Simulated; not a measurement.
Si16C16N: geometry relaxation (part 1 of 4)

- system: Si16C16N (slab, 33 atoms in the cell)
- method: DFT PBE, scalar-relativistic, plane waves, PAW, PAW set soft_1, spin-polarised

The structure derives from an entry of the Crystallography Open Database. The input holds or restrains some coordinates. Forces given for the steps count only the free coordinates. Figures and captions count atoms from 1; the log counts them from 0 in places.

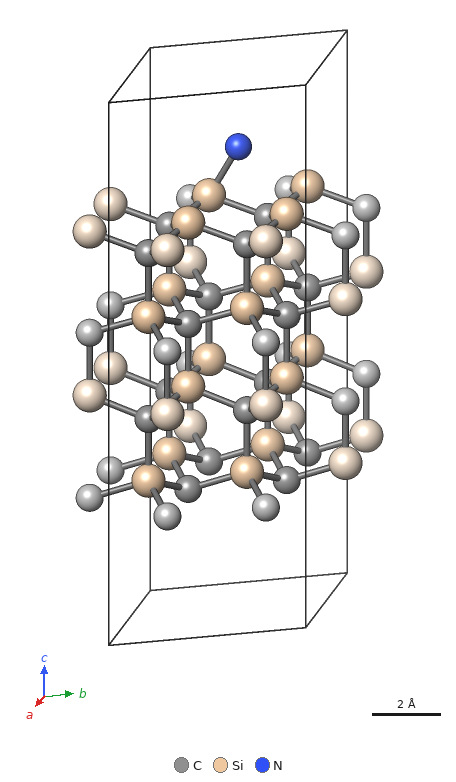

Fig. 1: The starting structure (ball-and-stick view of the cell of the calculation, with the vacuum cut short, seen slightly off an axis; neighbours outside the cell are drawn fainter). An atom can appear more than once, as a periodic image.

**Input**
```yaml
crystal:
  lattice:
    - [6.1840294409, 0.0, 0.0]
    - [-3.0920147204, 5.3555265936, 0.0]
    - [0.0, 0.0, 23.7337139797]
  atoms:
    - { symbol: C, position: [0.1666666667, 0.3333333333, 0.1685366228] }
    - { symbol: C, position: [0.1666666667, 0.8333333333, 0.1685366228] }
    - { symbol: C, position: [0.6666666667, 0.3333333333, 0.1685366228] }
    - { symbol: C, position: [0.6666666667, 0.8333333333, 0.1685366228] }
    - { symbol: Si, position: [0.3333333333, 0.1666666667, 0.1950728295] }
    - { symbol: Si, position: [0.3333333333, 0.6666666667, 0.1950728295] }
    - { symbol: Si, position: [0.8333333333, 0.1666666667, 0.1950728295] }
    - { symbol: Si, position: [0.8333333333, 0.6666666667, 0.1950728295] }
    - { symbol: C, position: [0.3333333333, 0.1666666667, 0.275427203] }
    - { symbol: C, position: [0.3333333333, 0.6666666667, 0.275427203] }
    - { symbol: C, position: [0.8333333333, 0.1666666667, 0.275427203] }
    - { symbol: C, position: [0.8333333333, 0.6666666667, 0.275427203] }
    - { symbol: Si, position: [0.1666666667, 0.3333333333, 0.3019634097] }
    - { symbol: Si, position: [0.1666666667, 0.8333333333, 0.3019634097] }
    - { symbol: Si, position: [0.6666666667, 0.3333333333, 0.3019634097] }
    - { symbol: Si, position: [0.6666666667, 0.8333333333, 0.3019634097] }
    - { symbol: C, position: [0.1666666667, 0.3333333333, 0.3835926796] }
    - { symbol: C, position: [0.1666666667, 0.8333333333, 0.3835926796] }
    - { symbol: C, position: [0.6666666667, 0.3333333333, 0.3835926796] }
    - { symbol: C, position: [0.6666666667, 0.8333333333, 0.3835926796] }
    - { symbol: Si, position: [0.3333333333, 0.1666666667, 0.4085741662] }
    - { symbol: Si, position: [0.3333333333, 0.6666666667, 0.4085741662] }
    - { symbol: Si, position: [0.8333333333, 0.1666666667, 0.4085741662] }
    - { symbol: Si, position: [0.8333333333, 0.6666666667, 0.4085741662] }
    - { symbol: C, position: [0.3333333333, 0.1666666667, 0.4915765067] }
    - { symbol: C, position: [0.3333333333, 0.6666666667, 0.4915765067] }
    - { symbol: C, position: [0.8333333333, 0.1666666667, 0.4915765067] }
    - { symbol: C, position: [0.8333333333, 0.6666666667, 0.4915765067] }
    - { symbol: Si, position: [0.1666666667, 0.3333333333, 0.5154572095] }
    - { symbol: Si, position: [0.1666666667, 0.8333333333, 0.5154572095] }
    - { symbol: Si, position: [0.6666666667, 0.3333333333, 0.5154572095] }
    - { symbol: Si, position: [0.6666666667, 0.8333333333, 0.5154572095] }
    - { symbol: "N", position: [0.25, 0.5, 0.58077599], spin: 3.0 }
basis:
  ecutwfc: 420
kpoints:
  mp_grid: { grid: [6, 6, 1] }
hamiltonian:
  xc: pbe
  pseudopotentials: { kind: paw, paw: { folder: soft_1 } }
scf:
  occupations: { method: gaussian, width: 0.05 }
output:
  forces: true
  eigenvalues: true
  populations: true
  write_density: true
  write_potential: true
  elf: true
  volumetric_format: npy
magnetization:
  spin_polarized: true
relax:
  adjacent_minimum: "off"
  f_tol: 0.025
  max_steps: 16
  constraints:
    - { sites: [0, 1, 2, 3, 4, 5, 6, 7, 8, 9, 10, 11, 12, 13, 14, 15, 16, 17, 18, 19, 20, 21, 22, 23, 24, 25, 26, 27, 28, 29, 30, 31] }
    - { sites: [32], fix: xy }
efield:
  axis: 3
  dipole_correction: true
  ramp_width: 0.04
```

Hardware: 4 threads of AMD EPYC (Zen 5), 64 GiB of memory available, shared host.

Run as:
```bash
dft run input.yaml --threads 4 --pin off --max-ram 12288MiB --backend cpu --events-out ev --progress --plain --runs-dir out
```

**Output**
```
Engine: dft, x86_64-unknown-linux-gnu
Pseudopotentials: kind: paw
Pseudopotential: C, paw, valence charge 4, recommended cutoff 420 eV (normal), [file]
Pseudopotential: Si, paw, valence charge 4, recommended cutoff 420 eV (normal), [file]
Pseudopotential: N, paw, valence charge 5, recommended cutoff 420 eV (normal), [file]
Functional definition: PBE
  parameter kappa = 0.804
  parameter beta = 0.06672455060314922
  exchange = pbe_x(kappa = kappa, mu = beta*pi^2/3)
  correlation = pbe_c(beta = beta)
Crystal: 33 atoms, lattice volume = 786.031 Å³
Basis set: ecut = 420 eV, 15385 PW (Γ), exchange–correlation on 90×90×320 points (8 copies of the dense FFT grid, shifted against one another)
Bands: 101, of which v1, the nominal top of the filled ones, is band 67 counted from 1 (66 counted from 0)
Symmetry: 2 space group operations
k-points: 13 of 36 (time reversal used)
Non-local potential: C, projectors of the file, l = 0: 2, l = 1: 2, l = 2: 1
Non-local potential: Si, projectors of the file, l = 0: 2, l = 1: 2, l = 2: 1
Non-local potential: N, projectors of the file, l = 0: 2, l = 1: 2, l = 2: 1
PAW form: soft (Blöchl's): semilocal exchange-correlation on the pseudo side does not see the compensation charge
PAW one-centre angular grid: C, 110 points (default); XC on 64 Gauss nodes
PAW one-centre angular grid: Si, 110 points (default); XC on 64 Gauss nodes
PAW one-centre angular grid: N, 110 points (default); XC on 64 Gauss nodes
Initial density: superposition of atomic densities (neutral atoms: chi_scale 0, normalization atom)
Starting moments: Σ|m| = 3 μB on 1 of 33 sites
Initial wavefunctions: pseudopotential atomic-orbital guess
Functional: x = pbe(κ = 0.804, μ = 0.2195149727645171), c = pbe(β = 0.06672455060314922)
SCF iter   1: F=—  HF=-14592.981165 eV  |F-HF|=—  |Δ(HF+E_count)|=         —  Δρ=5.13e-2 (↑5.13e-2 ↓5.06e-2)  dr2=2.75e2  dr2_m=1.31e-1  M=2.998 μB ∫|m|=3.003 μB  β_m=0.30  ethr=3.10e-3  p=0.000 e·Å  D=9.35e-8 V/Å  ΔV_dip=-0.00 eV  dr2_dipole=1.27e2  V_vac-E_F(+/−)=9.07/9.07 eV  ⟨swp⟩=8.6  Hψ=15838  notcnv=0  defer=392
efield: sawtooth ramp at fractional position 0.8547 (placed from the atoms, in the widest stretch of the axis that holds none; the zero of the levels goes with the place), width 0.0400; the density the first Hamiltonian is built on has a dipole p = 0.000 e·Å; the dipole correction subtracts the counter field D = 9.35e-8 V/Å, which shifts the + side's vacuum level by -0.00 eV against the − side's; the planar-averaged density in the ramp window peaks in size at 3.9e-7 e/Å³
preconditioner: auto → Resta (q_TF=auto, 2.029 Å⁻¹)  ε∞=2.6  [insulator: Δε(μ)=0.139 eV  Ē_g=12.089 eV  σ=0.050 eV  W_gap=0.94  n_scr=92 (ndim 8)  ℏωp=15.3 eV  f_vac=0.475  D(μ)=0.23/eV (n_scr^D=0)  ε∞_Penn≈2.6  vacuum switching on, ρ_ref=1.1e-2 e/Å³]
spin=Collinear: Resta preconditioning applied to the charge; magnetization (m = ρ↑ − ρ↓) channel mixes plain (no charge-response kernel on spin).
SCF iter   2: F=—  HF=-14813.395298 eV  |F-HF|=—  |Δ(HF+E_count)|=    2.20e2  Δρ=9.67e-2 (↑8.06e-2 ↓9.67e-2)  dr2=1.12e4  dr2_m=3.76e0  M=0.583 μB ∫|m|=0.868 μB  β_m=0.30  ethr=3.10e-3  p=3.976 e·Å  D=9.15e-1 V/Å  ΔV_dip=-21.72 eV  dr2_dipole=9.49e3  V_vac-E_F(+/−)=-3.62/18.10 eV  ⟨swp⟩=23.7  Hψ=27280  notcnv=0  defer=767  κ⁻¹=1.0e0(r=1)
preconditioner: auto → LDOS  [metal: Δε(μ)=0.003 eV  Ē_g=12.461 eV  σ=0.050 eV  W_gap=0.03  n_scr=92 (ndim 8)  ℏωp=15.0 eV  f_vac=0.480  D(μ)=20.26/eV (n_scr^D=124)]
spin=Collinear: LDOS preconditioning applied to the charge; magnetization (m = ρ↑ − ρ↓) channel mixes plain (no charge-response kernel on spin).
SCF iter   3: F=—  HF=-14573.532626 eV  |F-HF|=—  |Δ(HF+E_count)|=    2.40e2  Δρ=4.15e-2 (↑3.17e-2 ↓4.15e-2)  dr2=6.09e1  dr2_m=1.00e0  M=0.201 μB ∫|m|=0.823 μB  β_m=0.30  ethr=3.10e-3  p=0.295 e·Å  D=6.78e-2 V/Å  ΔV_dip=-1.61 eV  dr2_dipole=1.69e0  V_vac-E_F(+/−)=7.01/8.61 eV  ⟨swp⟩=10.5  Hψ=13328  notcnv=0  defer=703  κ⁻¹=4.3e-4(r=2)
SCF iter   4: F=—  HF=-14565.591503 eV  |F-HF|=—  |Δ(HF+E_count)|=    7.94e0  Δρ=2.89e-2 (↑2.42e-2 ↓2.89e-2)  dr2=2.26e2  dr2_m=4.03e-1  M=0.738 μB ∫|m|=1.067 μB  β_m=0.30  ethr=3.10e-3  p=0.398 e·Å  D=9.15e-2 V/Å  ΔV_dip=-2.17 eV  dr2_dipole=1.53e2  V_vac-E_F(+/−)=6.49/8.66 eV  ⟨swp⟩=6.5  Hψ=5525  notcnv=0  defer=716  κ⁻¹=4.1e-4(r=3)
SCF iter   5: F=—  HF=-14564.110434 eV  |F-HF|=—  |Δ(HF+E_count)|=    1.48e0  Δρ=2.26e-2 (↑2.26e-2 ↓1.95e-2)  dr2=9.81e1  dr2_m=1.82e-1  M=0.330 μB ∫|m|=0.762 μB  β_m=0.30  ethr=3.10e-3  p=0.447 e·Å  D=1.03e-1 V/Å  ΔV_dip=-2.44 eV  dr2_dipole=5.78e1  V_vac-E_F(+/−)=5.41/7.84 eV  ⟨swp⟩=7.2  Hψ=5412  notcnv=0  defer=696  κ⁻¹=2.4e-4(r=4)
SCF iter   6: F=—  HF=-14560.495662 eV  |F-HF|=—  |Δ(HF+E_count)|=    3.61e0  Δρ=9.14e-3 (↑9.14e-3 ↓7.93e-3)  dr2=3.29e0  dr2_m=1.54e-1  M=0.852 μB ∫|m|=1.296 μB  β_m=1.00  ethr=3.10e-3  p=0.482 e·Å  D=1.11e-1 V/Å  ΔV_dip=-2.63 eV  dr2_dipole=8.16e-1  V_vac-E_F(+/−)=4.85/7.47 eV  ⟨swp⟩=3.1  Hψ=4496  notcnv=0  defer=775  κ⁻¹=2.0e-5(r=5)
SCF iter   7: F=—  HF=-14560.551295 eV  |F-HF|=—  |Δ(HF+E_count)|=   5.56e-2  Δρ=5.36e-3 (↑5.36e-3 ↓4.96e-3)  dr2=1.08e0  dr2_m=2.48e-2  M=0.722 μB ∫|m|=1.684 μB  β_m=1.00  ethr=2.47e-3  p=0.415 e·Å  D=9.56e-2 V/Å  ΔV_dip=-2.27 eV  dr2_dipole=2.74e-1  V_vac-E_F(+/−)=5.08/7.34 eV  ⟨swp⟩=2.3  Hψ=2184  notcnv=0  defer=756  κ⁻¹=3.1e-6(r=6)
SCF iter   8: F=—  HF=-14560.563729 eV  |F-HF|=—  |Δ(HF+E_count)|=   1.24e-2  Δρ=4.62e-3 (↑4.62e-3 ↓4.41e-3)  dr2=3.22e-1  dr2_m=8.71e-2  M=0.343 μB ∫|m|=2.509 μB  β_m=1.00  ethr=8.09e-4  p=0.352 e·Å  D=8.10e-2 V/Å  ΔV_dip=-1.92 eV  dr2_dipole=4.26e-3  V_vac-E_F(+/−)=5.22/7.13 eV  ⟨swp⟩=6.7  Hψ=4298  notcnv=0  defer=691  κ⁻¹=2.1e-6(r=7)
SCF iter   9: F=—  HF=-14560.813230 eV  |F-HF|=—  |Δ(HF+E_count)|=   2.50e-1  Δρ=5.14e-3 (↑4.75e-3 ↓5.14e-3)  dr2=3.73e-1  dr2_m=1.28e-1  M=0.196 μB ∫|m|=3.538 μB  β_m=0.68  ethr=2.42e-4  p=0.286 e·Å  D=6.59e-2 V/Å  ΔV_dip=-1.56 eV  dr2_dipole=6.79e-4  V_vac-E_F(+/−)=5.34/6.91 eV  ⟨swp⟩=4.5  Hψ=4419  notcnv=0  defer=683
Mixer restart at iter 9: flushing history
spin-set hold released at iteration 9 (site moments contracting): the magnetisation degrees of freedom join the quasi-Newton model from the next iteration; the mixer history was flushed
SCF iter  10: F=—  HF=-14561.012468 eV  |F-HF|=—  |Δ(HF+E_count)|=   1.99e-1  Δρ=4.05e-3 (↑3.60e-3 ↓4.05e-3)  dr2=4.75e-1  dr2_m=5.31e-2  M=0.149 μB ∫|m|=3.907 μB  β_m=0.63  ethr=2.42e-4  p=0.269 e·Å  D=6.19e-2 V/Å  ΔV_dip=-1.47 eV  dr2_dipole=2.29e-2  V_vac-E_F(+/−)=5.37/6.84 eV  ⟨swp⟩=4.3  Hψ=4277  notcnv=0  defer=676
density mixer auto → msr1: a metal under ldos (density of states about μ 0.88 of a free-electron gas's, 92 screened modes)
SCF iter  11: F=—  HF=-14561.066504 eV  |F-HF|=—  |Δ(HF+E_count)|=   5.40e-2  Δρ=3.09e-3 (↑3.09e-3 ↓2.88e-3)  dr2=4.15e-1  dr2_m=2.74e-2  M=0.104 μB ∫|m|=4.088 μB  β_m=0.81  ethr=2.42e-4  p=0.239 e·Å  D=5.49e-2 V/Å  ΔV_dip=-1.30 eV  dr2_dipole=6.61e-2  V_vac-E_F(+/−)=5.40/6.70 eV  ⟨swp⟩=3.5  Hψ=2781  notcnv=0  defer=679
SCF iter  12: F=—  HF=-14561.102640 eV  |F-HF|=—  |Δ(HF+E_count)|=   3.61e-2  Δρ=3.49e-3 (↑3.49e-3 ↓1.98e-3)  dr2=1.22e-1  dr2_m=4.36e-2  M=0.338 μB ∫|m|=4.712 μB  β_m=0.91  ethr=2.42e-4  p=0.204 e·Å  D=4.70e-2 V/Å  ΔV_dip=-1.12 eV  dr2_dipole=2.72e-6  V_vac-E_F(+/−)=5.39/6.50 eV  ⟨swp⟩=3.0  Hψ=2390  notcnv=0  defer=681
SCF iter  13: F=—  HF=-14561.340729 eV  |F-HF|=—  |Δ(HF+E_count)|=   2.38e-1  Δρ=6.05e-3 (↑4.07e-3 ↓6.05e-3)  dr2=1.67e0  dr2_m=1.73e-1  M=0.899 μB ∫|m|=6.275 μB  β_m=0.95  ethr=9.16e-5  p=0.176 e·Å  D=4.05e-2 V/Å  ΔV_dip=-0.96 eV  dr2_dipole=1.10e0  V_vac-E_F(+/−)=5.37/6.33 eV  ⟨swp⟩=4.0  Hψ=4172  notcnv=0  defer=682  recentre
SCF iter  14: F=—  HF=-14561.329520 eV  |F-HF|=—  |Δ(HF+E_count)|=   1.12e-2  Δρ=5.87e-3 (↑3.52e-3 ↓5.87e-3)  dr2=1.02e0  dr2_m=1.54e-1  M=0.918 μB ∫|m|=6.234 μB  β_m=0.96  ethr=9.16e-5  p=0.171 e·Å  D=3.93e-2 V/Å  ΔV_dip=-0.93 eV  dr2_dipole=7.12e-1  V_vac-E_F(+/−)=5.39/6.33 eV  ⟨swp⟩=3.8  Hψ=3318  notcnv=0  defer=708
SCF iter  15: F=—  HF=-14561.520164 eV  |F-HF|=—  |Δ(HF+E_count)|=   1.91e-1  Δρ=3.90e-3 (↑1.94e-3 ↓3.90e-3)  dr2=8.10e-1  dr2_m=5.24e-2  M=1.000 μB ∫|m|=6.539 μB  β_m=0.99  ethr=9.16e-5  p=0.091 e·Å  D=2.11e-2 V/Å  ΔV_dip=-0.50 eV  dr2_dipole=4.45e-1  V_vac-E_F(+/−)=5.50/6.00 eV  ⟨swp⟩=5.0  Hψ=4070  notcnv=0  defer=710
SCF iter  16: F=—  HF=-14561.513602 eV  |F-HF|=—  |Δ(HF+E_count)|=   6.56e-3  Δρ=2.89e-3 (↑2.05e-3 ↓2.89e-3)  dr2=2.17e-1  dr2_m=3.62e-2  M=1.000 μB ∫|m|=6.410 μB  β_m=0.80  ethr=9.16e-5  p=0.079 e·Å  D=1.82e-2 V/Å  ΔV_dip=-0.43 eV  dr2_dipole=9.93e-2  V_vac-E_F(+/−)=5.49/5.93 eV  ⟨swp⟩=3.3  Hψ=4572  notcnv=0  defer=747
SCF iter  17: F=—  HF=-14561.542782 eV  |F-HF|=—  |Δ(HF+E_count)|=   2.92e-2  Δρ=1.42e-3 (↑8.41e-4 ↓1.42e-3)  dr2=1.19e-1  dr2_m=7.19e-3  M=1.000 μB ∫|m|=6.551 μB  β_m=0.71  ethr=9.16e-5  p=0.049 e·Å  D=1.12e-2 V/Å  ΔV_dip=-0.27 eV  dr2_dipole=7.36e-2  V_vac-E_F(+/−)=5.54/5.81 eV  ⟨swp⟩=3.7  Hψ=3767  notcnv=0  defer=751
SCF iter  18: F=—  HF=-14561.545691 eV  |F-HF|=—  |Δ(HF+E_count)|=   2.91e-3  Δρ=6.33e-4 (↑3.07e-4 ↓6.33e-4)  dr2=1.33e-2  dr2_m=1.16e-3  M=1.011 μB ∫|m|=6.521 μB  β_m=0.73  ethr=8.94e-5  p=0.025 e·Å  D=5.81e-3 V/Å  ΔV_dip=-0.14 eV  dr2_dipole=4.50e-3  V_vac-E_F(+/−)=5.55/5.69 eV  ⟨swp⟩=2.6  Hψ=3182  notcnv=0  defer=745
SCF iter  19: F=—  HF=-14561.546299 eV  |F-HF|=—  |Δ(HF+E_count)|=   6.07e-4  Δρ=2.39e-4 (↑2.12e-4 ↓2.39e-4)  dr2=6.45e-3  dr2_m=2.68e-4  M=1.016 μB ∫|m|=6.456 μB  β_m=0.76  ethr=1.00e-5  p=0.027 e·Å  D=6.19e-3 V/Å  ΔV_dip=-0.15 eV  dr2_dipole=4.22e-3  V_vac-E_F(+/−)=5.55/5.70 eV  ⟨swp⟩=2.5  Hψ=3712  notcnv=0  defer=739
SCF iter  20: F=—  HF=-14561.546558 eV  |F-HF|=—  |Δ(HF+E_count)|=   2.59e-4  Δρ=2.98e-4 (↑2.45e-4 ↓2.98e-4)  dr2=4.45e-3  dr2_m=3.86e-4  M=1.029 μB ∫|m|=6.500 μB  β_m=0.67  ethr=4.85e-6  p=0.023 e·Å  D=5.18e-3 V/Å  ΔV_dip=-0.12 eV  dr2_dipole=2.31e-3  V_vac-E_F(+/−)=5.55/5.67 eV  ⟨swp⟩=2.7  Hψ=3569  notcnv=0  defer=738
SCF iter  21: F=—  HF=-14561.546849 eV  |F-HF|=—  |Δ(HF+E_count)|=   2.91e-4  Δρ=6.01e-5 (↑4.44e-5 ↓6.01e-5)  dr2=1.13e-4  dr2_m=8.92e-6  M=1.017 μB ∫|m|=6.493 μB  β_m=0.61  ethr=3.34e-6  p=0.029 e·Å  D=6.59e-3 V/Å  ΔV_dip=-0.16 eV  dr2_dipole=5.57e-6  V_vac-E_F(+/−)=5.55/5.70 eV  ⟨swp⟩=2.1  Hψ=3361  notcnv=0  defer=739
SCF iter  22: F=—  HF=-14561.546841 eV  |F-HF|=—  |Δ(HF+E_count)|=   7.85e-6  Δρ=2.37e-5 (↑2.37e-5 ↓2.29e-5)  dr2=1.93e-5  dr2_m=1.82e-6  M=1.017 μB ∫|m|=6.493 μB  β_m=0.67  ethr=8.53e-8  p=0.029 e·Å  D=6.68e-3 V/Å  ΔV_dip=-0.16 eV  dr2_dipole=1.92e-6  V_vac-E_F(+/−)=5.54/5.70 eV  ⟨swp⟩=3.3  Hψ=4387  notcnv=0  defer=739
SCF iter  23: F=-14561.546840 eV  HF=-14561.546843 eV  |F-HF|=3.37e-6  |Δ(HF+E_count)|=   1.95e-6  Δρ=1.45e-5 (↑1.12e-5 ↓1.45e-5)  dr2=5.95e-6  dr2_m=7.33e-7  M=1.017 μB ∫|m|=6.494 μB  ethr=1.17e-8  p=0.029 e·Å  D=6.65e-3 V/Å  ΔV_dip=-0.16 eV  dr2_dipole=6.61e-7  V_vac-E_F(+/−)=5.54/5.70 eV  ⟨swp⟩=35.8  Hψ=39007  notcnv=0
SCF 1 converged in 23 iterations: F = -14561.546840 eV  dr2 = 5.95e-6
  greatest PAW one-centre occupation: 0.840 electrons in one spin orbital (limit 2), on the N atom at site 32 (counted from 0), in its partial waves of l = 0
relax step   1: F+E_penalty+E_count = -14561.54683953 eV  Δ(F+E_penalty+E_count) = +0.000e0 eV  max|allowed force component| = 4.757e-2 eV/Å  Δτ_max = 0.0000 Å  (23 SCF iters, dr2 threshold 1.56e-5 eV, accepted)
Initial density: handed on by an earlier stage of this run
Starting moments: Σ|m| = 3 μB on 1 of 33 sites; this step starts from the density that it was given
Initial wavefunctions: those handed on with the density
iter 1 solved again at ethr=3.83e-8 eV; its pass at ethr=3.10e-3 eV (dr2=5.09e-5 eV) is discarded
```
